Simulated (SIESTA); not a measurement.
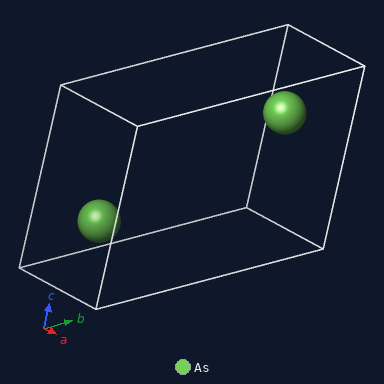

System: As, space group R-3m (No. 166). The picture shows the cell.

The given structure:
```yaml
crystal:
  lattice:
    - [1.91649, 1.10649, 3.33749]
    - [-1.91649, 1.10649, 3.33749]
    - [0.00000, -2.21298, 3.33749]
  atoms:
    - { symbol: As, position: [0.23156, 0.23156, 0.23156] }
    - { symbol: As, position: [0.76844, 0.76844, 0.76844] }
```

Calculation (SIESTA 5.4.2): DFT in numerical atomic orbitals with pseudopotentials, no spin polarisation; elastic constants in Voigt order on the axes of the given cell. Level: PBEsol.

```tsv
setting	value
k mesh	7×7×7
occupations	Fermi–Dirac
smearing width	0.05 eV
potentials	PseudoDojo 0.4 standard, converted to PSML, two zetas on semicore shells
program settings	basis DZP, mesh cutoff 500 Ry
```

Predict the sound velocities against the direction of travel in the xy, xz and yz planes, from the elastic constants and the density.

Along x the longitudinal wave runs at 5.23 km/s and the transverse ones at 3.89 and 2.19 km/s; along y the longitudinal wave runs at 5.31 km/s and the transverse ones at 3.24 and 2.80 km/s; along z the longitudinal wave runs at 3.77 km/s and the transverse ones at 3.08 and 3.07 km/s; along x + y they run at 5.27, 3.65 and 2.41 km/s (density 5.86 g/cm³). Over all directions E runs from 69 to 189 GPa, a ratio of 2.7, a strong anisotropy. E is 115 GPa along x, 111 GPa along y and 70 GPa along z, and 80 GPa along the body diagonal x + y + z. The Hill averages are K = 66 GPa and G = 47 GPa; K/G = 1.40.

Stiffness matrix C (GPa), Voigt order:
|  | xx | yy | zz | yz | xz | xy |
| --- | --- | --- | --- | --- | --- | --- |
| xx | 160.1 | 35.7 | 36.5 | −31.1 | 0.0 | 0.0 |
| yy | 35.7 | 156.0 | 35.9 | 31.7 | 0.0 | 0.0 |
| zz | 36.5 | 35.9 | 83.3 | 0.7 | 0.0 | 0.0 |
| yz | −31.1 | 31.7 | 0.7 | 55.1 | 0.0 | 0.0 |
| xz | 0.0 | 0.0 | 0.0 | 0.0 | 55.5 | −30.2 |
| xy | 0.0 | 0.0 | 0.0 | 0.0 | −30.2 | 61.5 |

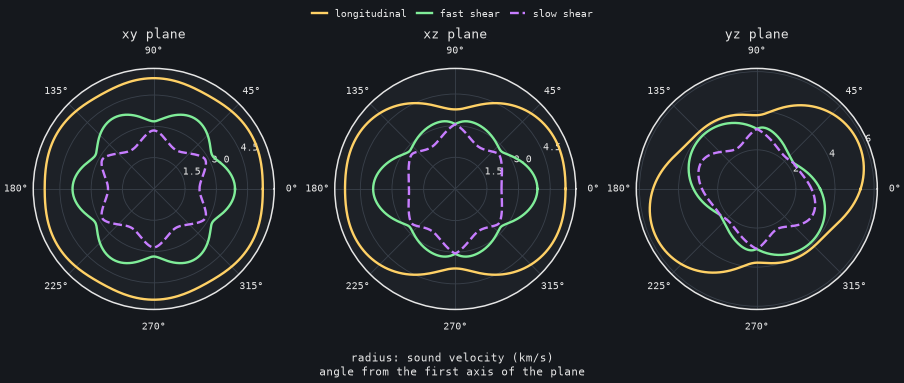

Limits of the calculation: mulliken charges of long orbitals.

Run time: the PBEsol elastic-constant run behind this (2 atoms in its input) took 18 min on one thread of Intel Xeon Platinum 8259CL (Skylake/Cascade Lake). The host was shared with other jobs.
